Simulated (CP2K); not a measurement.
## A series of single points on ZrH2

System: ZrH2 (Fm-3m, 3 atoms in the cell).
Method: Kohn-Sham DFT of a periodic cell, PBEsol, GTH-PBE with UZH-TZVP basis, no spin polarisation (CP2K 2026.2).

The 6 runs differ only in the geometry, by an even scaling of the cell at fixed fractional positions. The structure derives from a Materials Project entry.

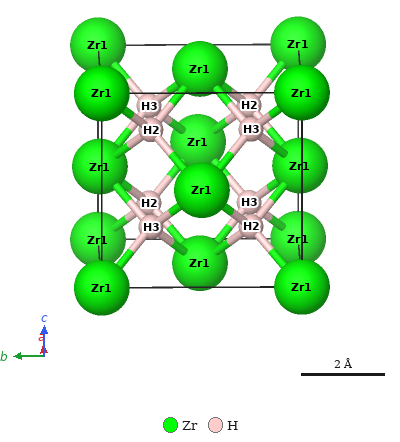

Figure 1. The structure of run 4 (ball-and-stick view of the cell 4 times as large as that of the calculation, set on its symmetry axes, seen at an oblique angle; atoms are numbered from 1 in the order of the input). An atom can appear more than once, as a periodic image.

**Input of run 4**
```
&GLOBAL
  PROJECT zrh2_eos
  RUN_TYPE ENERGY_FORCE
  PRINT_LEVEL LOW
&END GLOBAL
&FORCE_EVAL
  METHOD QS
  STRESS_TENSOR ANALYTICAL
  &DFT
    BASIS_SET_FILE_NAME BASIS_MOLOPT_UZH
    POTENTIAL_FILE_NAME POTENTIAL_UZH
    WFN_RESTART_FILE_NAME previous-RESTART.kp
    &MGRID
      CUTOFF 550
      REL_CUTOFF 60
      NGRIDS 4
    &END MGRID
    &QS
      METHOD GPW
      EPS_DEFAULT 1.0E-10
    &END QS
    &KPOINTS
      SCHEME MONKHORST-PACK 10 10 10
      GAMMA_CENTERED T
      SYMMETRY T
      SYMMETRY_BACKEND SPGLIB
    &END KPOINTS
    &SCF
      SCF_GUESS RESTART
      EPS_SCF 1.0E-6
      MAX_SCF 100
      ADDED_MOS 15
      CHOLESKY OFF
      EPS_EIGVAL 1.0E-7
      &DIAGONALIZATION ON
        ALGORITHM STANDARD
      &END DIAGONALIZATION
      &MIXING ON
        METHOD BROYDEN_MIXING
        ALPHA 0.4
        BETA 1.5
        NBUFFER 8
      &END MIXING
      &SMEAR ON
        METHOD FERMI_DIRAC
        ELECTRONIC_TEMPERATURE 580.23
      &END SMEAR
    &END SCF
    &XC
      &XC_FUNCTIONAL
        &GGA_X_PBE_SOL
        &END GGA_X_PBE_SOL
        &GGA_C_PBE_SOL
        &END GGA_C_PBE_SOL
      &END XC_FUNCTIONAL
    &END XC
    &PRINT
      &KPOINTS ON
      &END KPOINTS
      &MULLIKEN ON
      &END MULLIKEN
      &MO ON
        ENERGIES T
        OCCUPATION_NUMBERS T
        &EACH
          QS_SCF 0
        &END EACH
        ADD_LAST NUMERIC
      &END MO
    &END PRINT
  &END DFT
  &SUBSYS
    &CELL
      A 3.4297232921 0.0000000000 0.0000000000
      B 1.7148616460 2.9702274989 0.0000000000
      C 1.7148616460 0.9900758330 2.8003573416
      PERIODIC XYZ
    &END CELL
    &COORD
      Zr  0.0000000000 0.0000000000 0.0000000000
      H   1.7148616460 0.9900758330 0.7000893354
      H   5.1445849381 2.9702274989 2.1002680062
    &END COORD
    &KIND Zr
      BASIS_SET TZVP-MOLOPT-PBE-GTH-q12
      POTENTIAL GTH-PBE-q12
    &END KIND
    &KIND H
      BASIS_SET TZVP-MOLOPT-PBE-GTH-q1
      POTENTIAL GTH-PBE-q1
    &END KIND
    &PRINT
      &ATOMIC_COORDINATES ON
      &END ATOMIC_COORDINATES
      &CELL ON
      &END CELL
      &SYMMETRY ON
      &END SYMMETRY
    &END PRINT
  &END SUBSYS
  &PRINT
    &FORCES ON
    &END FORCES
    &STRESS_TENSOR ON
    &END STRESS_TENSOR
  &END PRINT
&END FORCE_EVAL
```

Command:
```bash
OMP_NUM_THREADS=1 cp2k.psmp -i zrh2_eos.inp -o zrh2_eos.out
```

Lattice vectors (Å) and fractional positions of run 4:
```
   3.429723    0.000000    0.000000
   1.714862    2.970227    0.000000
   1.714862    0.990076    2.800357
Zr  0.000000  0.000000  0.000000
H   0.250000  0.250000  0.250000
H   0.750000  0.750000  0.750000
```

Run 2 differs from it as follows:
```diff
-      A 3.4297232921 0.0000000000 0.0000000000
-      B 1.7148616460 2.9702274989 0.0000000000
-      C 1.7148616460 0.9900758330 2.8003573416
+      A 3.3611103402 0.0000000000 0.0000000000
+      B 1.6805551701 2.9108069396 0.0000000000
+      C 1.6805551701 0.9702689799 2.7443351010
-      H   1.7148616460 0.9900758330 0.7000893354
-      H   5.1445849381 2.9702274989 2.1002680062
+      H   1.6805551701 0.9702689799 0.6860837752
+      H   5.0416655103 2.9108069396 2.0582513257
```

**Results, with one run withheld**

```tsv
run	volume per atom (Å³)	free energy per atom, from the lowest run given (meV)	pressure (GPa)
1	8.763	6.11	5.91
2	8.950	?	?
3	9.136	0.00	−0.44
4	9.509	7.27	−5.63
5	9.696	15.13	−7.85
6	9.882	25.45	−9.86
```

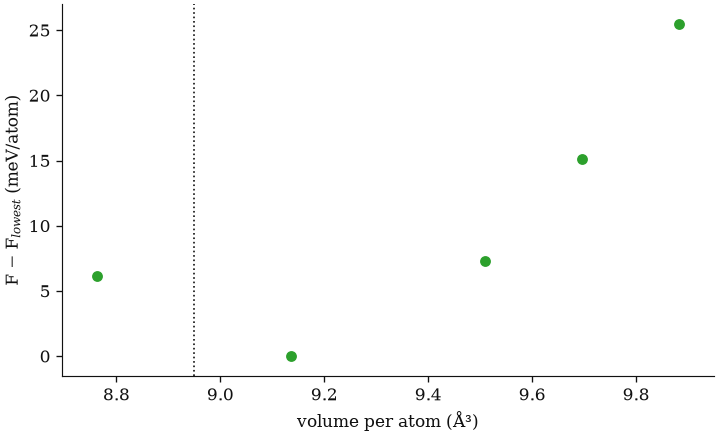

Figure 2. Free energy per atom of the runs given; the dotted line marks run 2.

Fit the runs given and predict run 2.

A cubic polynomial in V^(−2/3) (the Birch–Murnaghan form), fitted to the 5 runs given, misses them by at most 0.01 meV per atom. With x = V^(−2/3) − 0.22479 Å⁻², it reads F = 3.4703 − 1556.4 x + 1.7289e+05 x² − 31549 x³ (meV per atom). At run 2 it gives 1.21 meV per atom, and the run itself gives 1.21. The slope of the fit gives a pressure −dF/dV of 2.56 GPa there, and the run prints 2.57 GPa. The fit has its minimum at 9.108 Å³ per atom, where V d²F/dV² gives 142 GPa: the bulk modulus at this level, since symmetry fixes the shape and the positions.

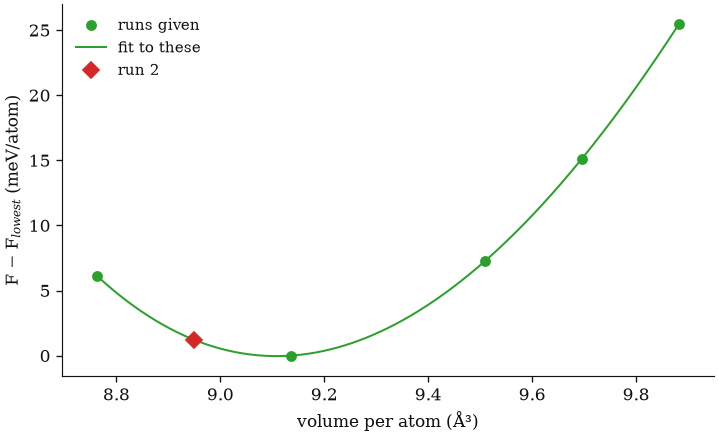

Figure 3. The fit and the withheld run.

**Some lines of the output (run 2)**
```
[...]
 CELL| Volume [angstrom^3]:                                            26.849321
 CELL_REF| Volume [angstrom^3]:                                        26.849321
                        Smear method:                                FERMI_DIRAC
  Step     Update method      Time    Convergence         Total energy    Change
  Fermi energy:                                                 0.39999403739316
  Total energy:                                               -47.79737841429083
  Total energy (extrapolated to T->0):                        -47.79713716190825
 MO| E(Fermi):            0.399994 a.u.         10.884391 eV
 MO| Band gap:            0.144414 a.u.          3.929698 eV
 MO| Band gap:            0.210902 a.u.          5.738928 eV
 MO| Band gap:            0.234018 a.u.          6.367962 eV
 MO| Band gap:            0.206385 a.u.          5.616025 eV
 MO| Band gap:            0.141282 a.u.          3.844467 eV
 MO| Band gap:            0.183921 a.u.          5.004748 eV
```

Time and hardware: 6 timed runs behind this (PBEsol single point; inputs of 3 atoms) took 1.9 to 3.1 min of wall time each (median 2.4 min), on one thread of Intel Xeon Platinum 8375C (Ice Lake). The hosts were shared with other jobs, which can slow a run.
